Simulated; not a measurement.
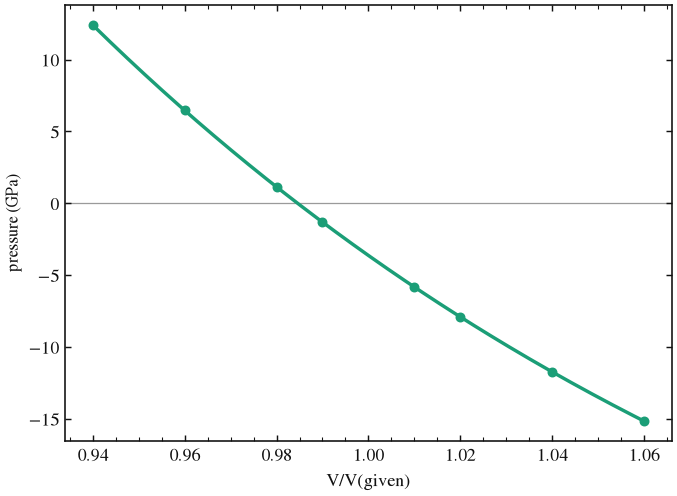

The figure shows the pressure against V/V(given).

Method: periodic Kohn-Sham DFT of a crystal at fixed atoms, scaled to the stated factor times the given cell; pressure positive in compression, energy less spherical unpolarised free atoms. Level: PBEsol.

For which of these solids was it computed?
A. AgCl, Pm-3m (No. 221), 20.2 Å³/atom
B. MoP, P-6m2 (No. 187), 14.4 Å³/atom
C. SrO, Fm-3m (No. 225), 17.0 Å³/atom

B, MoP: pressure from −15.2 GPa to 12.4 GPa. The others give: AgCl, pressure from −6.431 GPa to −1.743 GPa; SrO, pressure from −5.5 GPa to 5.5 GPa.

For AgCl, limits of the calculation: the volumes run don't bracket the minimum of the energy, so any equilibrium value is extrapolated.

For MoP, limits of the calculation: PAW files made with PBE; field gradient without spin-orbit coupling on heavy atoms; no gap: field gradients move with the k mesh; the atomic fractions, and in a volume scan the shape, are frozen while scaling, which makes layered, chain and framework solids too stiff.

For SrO, limits of the calculation: PAW files made with PBE.

Run times: 27 timed runs behind this (inputs of 2 atoms) needed 1.2 to 11 s of wall time each (median 4 s), on one thread of Arm Neoverse V2 or Intel Xeon 6975P-C (Granite Rapids). Launch command: `dft run input.yaml --threads 1 --pin off --max-ram 3072MiB --backend cpu --events-out ev --progress --plain --runs-dir out`. The hosts were shared, and the program was a development build.
